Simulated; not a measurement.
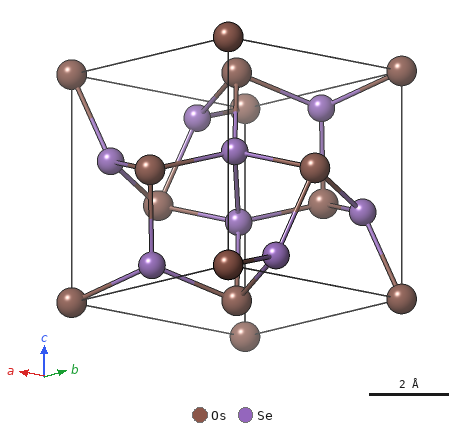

Ball-and-stick representation of a periodic structure, projected from a general direction. The conventional unit cell is outlined; an atom on or near a face, edge or corner is repeated at each equivalent position.

Bonding distances used: Os–Se up to 3.12 Å, Se–Se up to 2.78 Å (cut-off distances).

Q: What composition does the cell have?

A: OsSe$_{2}$. The cell holds 4 Os, 8 Se, counting shared atoms by their share.

Q: Lattice type?

A: Primitive cubic.

Q: Space group?

A: Pa-3 (No. 205), with Os on 4a and Se on 8c.

Q: Which known structure type is this?

A: Pyrite.

Q: How do the bonded atoms link up through the crystal?

A: The bonds build a three-dimensional framework.

The structure was taken from a structure as deposited in the Crystallography Open Database. Earlier steps of the study, as a rule a relaxation of our own, may have changed the cell and positions, so they can lie some per cent off the listed ones. It was the input of a calculation with the program.

At this level of theory the run's own cell isn't at rest (compressed, at 6 GPa), so its distances can differ from those at equilibrium, the more so the softer the solid.

Cost: the run behind this (12 atoms in its input) took 2 s on 4 threads of Intel Xeon Platinum 8488C (Sapphire Rapids), with a peak memory of 0.79 GiB. Command: `dft run input.yaml --threads 4 --pin off --max-ram 9216MiB --backend cpu --events-out ev --progress --plain --runs-dir out`. The host was shared, and the program was a development build.
